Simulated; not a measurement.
Input

```
crystal:
  lattice:
    - [6.513282556, 0.0, 0.0]
    - [-3.256641278, 6.0107644537, 0.0]
    - [0.0, 0.0, 23.4744561057]
  atoms:
    - { symbol: Sn, position: [0.14677444, 0.29354888, 0.3407959683] }
    - { symbol: Sn, position: [0.14677444, 0.79354888, 0.3407959683] }
    - { symbol: Sn, position: [0.64677444, 0.29354888, 0.3407959683] }
    - { symbol: Sn, position: [0.64677444, 0.79354888, 0.3407959683] }
    - { symbol: Sn, position: [0.3060447425, 0.6120894851, 0.4485545362] }
    - { symbol: Sn, position: [0.3060447425, 0.1120894851, 0.4485545362] }
    - { symbol: Sn, position: [0.8060447425, 0.6120894851, 0.4485545362] }
    - { symbol: Sn, position: [0.8060447425, 0.1120894851, 0.4485545362] }
    - { symbol: Sn, position: [0.4671792799, 0.9343585598, 0.5564250317] }
    - { symbol: Sn, position: [0.4671792799, 0.4343585598, 0.5564250317] }
    - { symbol: Sn, position: [0.9671792799, 0.9343585598, 0.5564250317] }
    - { symbol: Sn, position: [0.9671792799, 0.4343585598, 0.5564250317] }
    - { symbol: C, position: [0.9671792799, 0.4343585598, 0.6952993888] }
    - { symbol: O, position: [0.8559530956, 0.2438107448, 0.6952993888] }
basis:
  ecutwfc: 420
kpoints:
  mp_grid: { grid: [3, 3, 1] }
hamiltonian:
  xc: pbe
  dispersion: d3bj
scf:
  occupations: { method: gaussian, width: 0.1 }
output:
  forces: true
  eigenvalues: true
  write_density: true
  write_potential: true
  elf: true
  volumetric_format: npy
relax:
  adjacent_minimum: "off"
  f_tol: 0.04
  max_steps: 100
  constraints: [{ sites: [0, 1, 2, 3] }]
efield:
  axis: 3
  dipole_correction: true
  ramp_width: 0.04
```

Launched as:

```sh
dft run input.yaml --threads 4 --pin off --max-ram 10240MiB --backend cpu --events-out ev --progress --plain --runs-dir out
```

The fields are those of the run's last geometry, not of the input's.

The calculation used DFT PBE+D3(BJ), scalar-relativistic, plane waves, PAW.

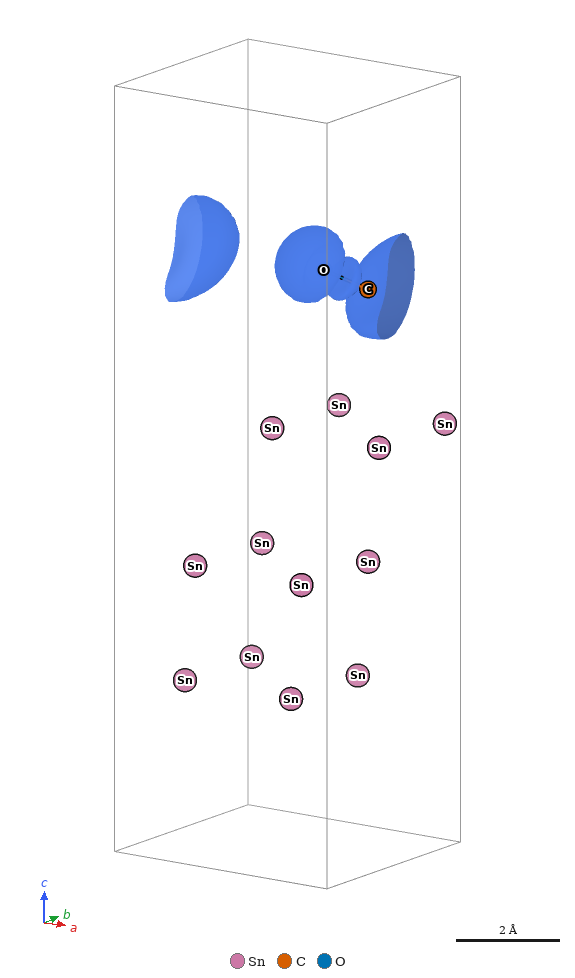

Sn₁₂CO (slab). Isosurface of the electron localisation function at 0.8 (blue), seen slightly off an axis. Only the valence region is drawn (cores and ρ < 0.01 e/Å³ removed). Sticks mark near contacts.

In a PAW calculation such maps are meaningful between the atoms, not at the nuclei.

**Describe the localisation domains.**

The ELF exceeds this value in one region between bonded C–O atoms, one lobe on C, pointing away from the bonds (lone pairs) and one lobe on O, pointing away from the bonds (lone pairs, which may merge into one lobe), counted in one cell of 14 atoms. Counts are for one cell; the picture repeats the cell along the surface. Profiles from the grid: C–O (1.14 Å): the ELF peaks at about 0.85 between the atoms. Sn–C (3.14 Å): the ELF is about 0.20 at the midpoint: no shared electron pair shows on this line.

**Does the calculation give a band gap?**

It has no gap at the Fermi level in this calculation.

Run time: the PBE+D3(BJ) relaxation behind this (14 atoms in its input) needed 71 s (wall time) on 4 threads of Intel Xeon 6975P-C (Granite Rapids), with a peak memory of 2.2 GiB. The host was shared, and the program was a development build.
